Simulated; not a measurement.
A series of calculations on Al2Ru

Part 1: Relaxation

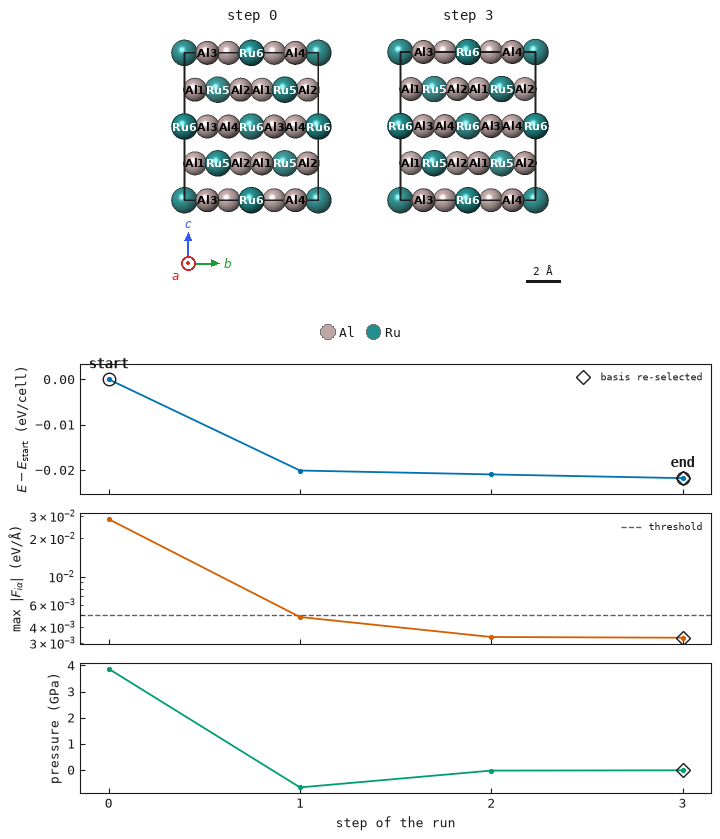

First and last geometry of a relaxation of solid Al2Ru (set up in Fddd), with the history of the run. A spheres-only model of the conventional cell (4 times the calculation's cell), seen along the a axis. Lengths and directions refer to the drawn axes.

Level of theory: DFT PBE, scalar-relativistic, plane waves, PAW.

Input
```yaml
crystal:
  lattice:
    - [0.0, 3.9898374997, 4.3915250777]
    - [2.3524746913, 0.0, 4.3915250777]
    - [2.3524746913, 3.9898374997, 0.0]
  atoms:
    - { symbol: Al, position: [0.07906103, 0.42093897, 0.07906103] }
    - { symbol: Al, position: [0.42093897, 0.07906103, 0.42093897] }
    - { symbol: Al, position: [0.17093897, 0.82906103, 0.17093897] }
    - { symbol: Al, position: [0.82906103, 0.17093897, 0.82906103] }
    - { symbol: Ru, position: [0.75, 0.75, 0.75] }
    - { symbol: Ru, position: [0.5, 0.5, 0.5] }
basis:
  ecutwfc: 420
kpoints:
  mp_grid: { grid: [10, 10, 10] }
hamiltonian:
  xc: pbe
scf:
  occupations: { method: gaussian, width: 0.01 }
output:
  forces: true
  stress: true
  eigenvalues: true
relax:
  adjacent_minimum: "off"
  f_tol: 0.005
  max_steps: 80
  cell: { stress_tol: 0.05 }
```

Launched with:
```bash
dft run input.yaml --threads 1 --pin off --max-ram 2560MiB --backend cpu --events-out ev --progress --plain --runs-dir out
```

Question: Did the run converge, and what did it change?

Answer: It converged. The atoms keep their places relative to the cell (all moves are under 0.005 Å). The drawn cell changes as follows: a 4.705 → 4.738 Å (+0.7 %), b 7.980 → 8.053 Å (+0.9 %), c 8.783 → 8.835 Å (+0.6 %); the volume changes by +2.2 %. Near-neighbour distances that change, for instance: Al1–Al2 2.728 → 2.754 Å, Al1–Ru5 2.626 → 2.649 Å, Al1–Ru5 (another image) 2.719 → 2.740 Å, Al1–Al2 (another image) 2.669 → 2.689 Å. The space group stays Fddd (No. 70). The energy falls by 21.8 meV per cell of the calculation in 2 accepted moves (3 points after the start). The largest force component goes from 0.028 to 0.0033 eV/Å. Pressure: 3.87 GPa at the start and −0.01 GPa at the end. The SCF was repeated once at an unchanged geometry on a basis and grid sized afresh for the cell, which shifted the energy by 0.8 meV per cell of the calculation at most.

```
step  E − E(0), meV/atom  largest force component, eV/Å  pressure, GPa  volume, Å³/atom                      note
   0                0.00                         0.0283           3.87           13.740                          
   1               -3.35                         0.0048          -0.67           14.101                          
   2               -3.49                         0.0033          -0.02           14.046                          
   3               -3.63                         0.0033          -0.01           14.046  same geometry, new basis
```

Part 2: Relaxation

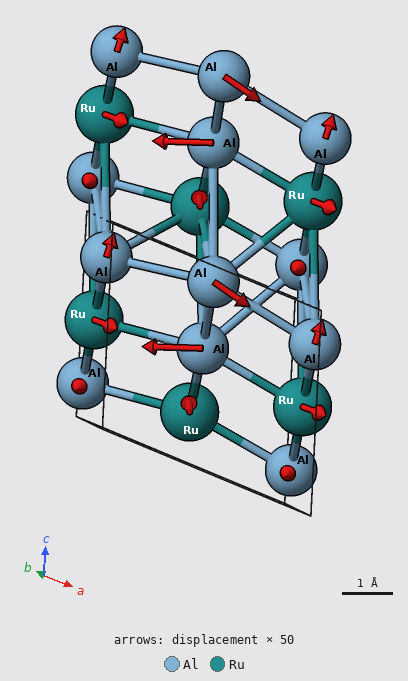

This is a relaxation of solid Al2Ru (set up in P1). The starting structure is drawn; red arrows show the displacements (the part carried along by the change of the cell is left out), magnified 50 times.

A ball-and-stick model of the cell of the calculation, reduced to other axes, repeated 1 × 1 × 2 with one cell outlined, seen from a free direction. Lengths and directions refer to the drawn axes.

Case: cell sheared at random, sigma 0.06, atoms nudged by 0.01 Å; relaxed back.

These are results of DFT PBEsol, scalar-relativistic, plane waves, PAW, not measurements.

Input file:
```yaml
crystal:
  lattice:
    - [-0.2182031181, 3.8239209102, 4.0552364801]
    - [2.3286819917, -0.0687216907, 4.0007645833]
    - [2.5505499828, 3.8948029062, -0.1814229332]
  atoms:
    - { symbol: Al, position: [0.0791650933, 0.4175338429, 0.077799023] }
    - { symbol: Al, position: [0.4210501794, 0.08437176, 0.4188381831] }
    - { symbol: Al, position: [0.1690366506, 0.830007487, 0.1740126162] }
    - { symbol: Al, position: [0.8318702265, 0.1691153499, 0.8278680028] }
    - { symbol: Ru, position: [0.7460772237, 0.7535542166, 0.7515747495] }
    - { symbol: Ru, position: [0.5028006264, 0.4954173435, 0.4999074253] }
basis:
  ecutwfc: 420
kpoints:
  mp_grid: { grid: [10, 10, 10] }
hamiltonian:
  xc: pbesol
scf:
  occupations: { method: gaussian, width: 0.03 }
output:
  forces: true
  stress: true
  eigenvalues: true
relax:
  adjacent_minimum: "off"
  f_tol: 0.01
  max_steps: 80
  cell: { stress_tol: 0.1 }
```

Run as
```bash
dft run input.yaml --threads 2 --pin off --max-ram 5120MiB --backend cpu --events-out ev --progress --plain --runs-dir out
```

Question: Which element moves most?

Answer: Aluminium: up to 0.027 Å, against 0.017 Å for ruthenium.

Question: What happened in the run?

Answer: The atom that moves furthest relative to the cell is Al2 (0.027 Å along [−2 0 −1]). By element the largest moves are Al 0.027 Å, Ru 0.017 Å. The volume changes by +0.8 %, with a 4.630 → 4.975 Å (+7.5 %), b 4.652 → 4.629 Å (−0.5 %), c 4.659 → 4.629 Å (−0.6 %), α 113.5° → 119.0°, β 103.3° → 103.9°, γ 106.1° → 103.9°. Among the contacts that change: Al2–Ru6 2.350 → 2.566 Å, Al4–Ru5 2.377 → 2.566 Å, Al1–Al2 2.848 → 2.667 Å, Al1–Ru5 2.899 → 2.718 Å. Within 0.06 Å the space group is P-1 at the start and Fddd at the end; at a tighter tolerance it can be lower. The energy falls by 211 meV per atom in 5 accepted moves (7 points after the start). The largest force component goes from 1.2 to 0.00054 eV/Å. Pressure: 6.13 GPa at the start and 0.00 GPa at the end. At 2 points the geometry stayed and the basis and grid were re-selected for the new cell (energy shift of 0.7 meV per atom at most each time).

Part 3: A change

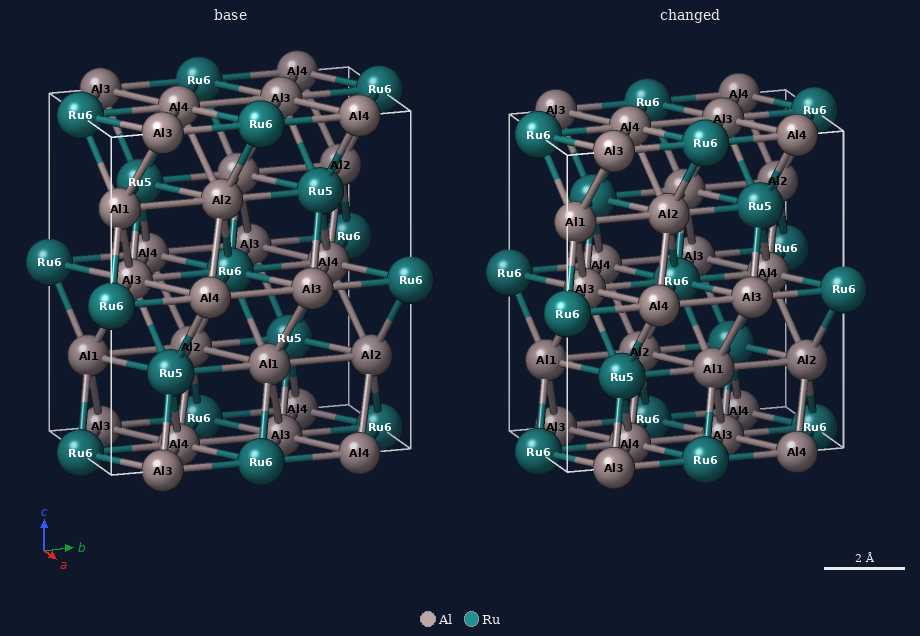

Left: solid Al2Ru (set up in Fddd). Right: the same structure after one change, at the same scale. A ball-and-stick model of the conventional cell (4 times the calculation's cell), seen slightly off an axis. Lengths and directions refer to the drawn axes.

Computed with DFT PBEsol, scalar-relativistic, plane waves, PAW. Settings: plane-wave cutoff 420 eV; k-point mesh 10 × 10 × 10; occupations gaussian; smearing width 0.01 eV; no spin polarisation.

The crystal is put under a hydrostatic pressure of 60 GPa. Cell and atoms are relaxed at that pressure.

What does the change do?

The energy rises by 408 meV per atom. Pressure: 0.0 GPa before, 60.0 GPa after. The volume changes by −19.1 %, with a 4.701 → 4.388 Å (−6.7 %), b 7.975 → 7.363 Å (−7.7 %), c 8.770 → 8.227 Å (−6.2 %). The largest moves relative to the cell, 0.018 Å, are those of Al1, Al2, Al3 and Al4. Al4 goes along +b. Ru stays in place. Near-neighbour distances before and after: Al–Al 2.728 → 2.483 Å, Al–Ru 2.718 → 2.521 Å, Al–Ru 2.623 → 2.440 Å, Al–Al 2.594 → 2.418 Å. The space group stays Fddd (No. 70).

Part 4: Series

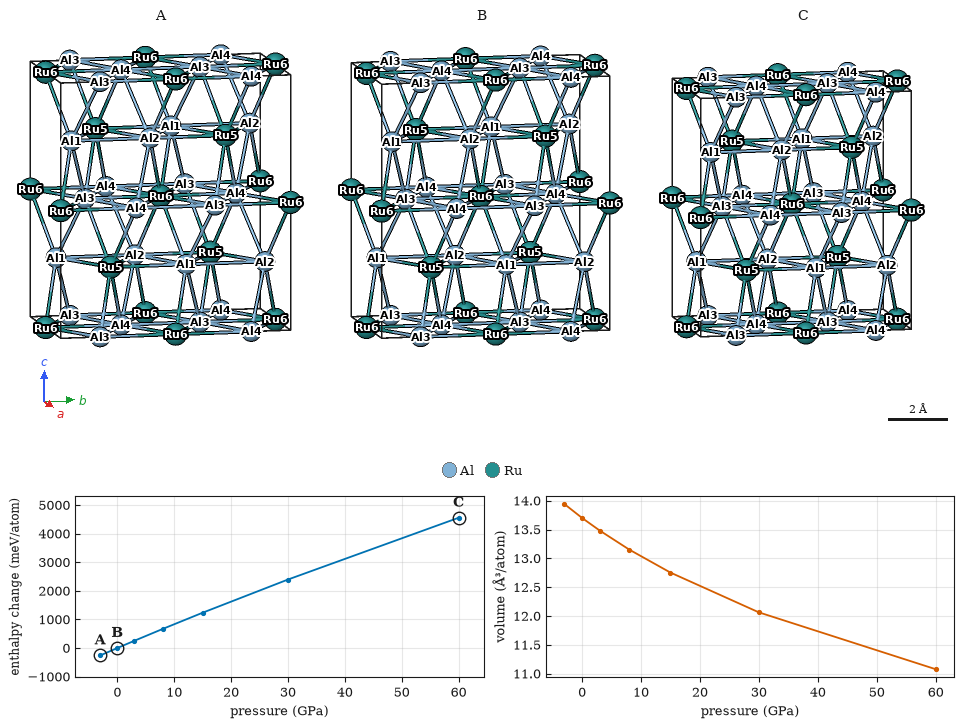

Members of a series of calculations on solid Al2Ru (set up in Fddd), marked on the first curve. A ball-and-stick model of the conventional cell (4 times the calculation's cell), seen slightly off an axis. Lengths and directions refer to the drawn axes.

Computed with DFT PBEsol, scalar-relativistic, plane waves, PAW. (plane-wave cutoff 420 eV; k-point mesh 10 × 10 × 10; occupations gaussian; smearing width 0.01 eV; no spin polarisation)

**How does the crystal respond to pressure?**

The structure is relaxed at several pressures. A (pressure −3.0 GPa): enthalpy change −259 meV/atom, volume 13.94 Å³ per atom. B (pressure 0.0 GPa): enthalpy change 0.0 meV/atom, volume 13.70 Å³ per atom. C (pressure 60.0 GPa): enthalpy change 4556 meV/atom, volume 11.08 Å³ per atom. The rest compares A with C. Cell: a 4.729 → 4.388 Å (−7.2 %), b 8.029 → 7.363 Å (−8.3 %), c 8.813 → 8.227 Å (−6.7 %). Volume −20.5 %. Some distances before and after: Al–Al 2.751 → 2.483 Å, Al–Ru 2.735 → 2.521 Å, Al–Ru 2.639 → 2.440 Å.

Cost: 8 of the runs behind this (inputs of 6 atoms) took 29 s to 12 min of wall time each (median 37 s), on 1 to 2 threads of various AMD EPYC and Intel Xeon processors. The hosts were shared with other jobs. The program was a development build.
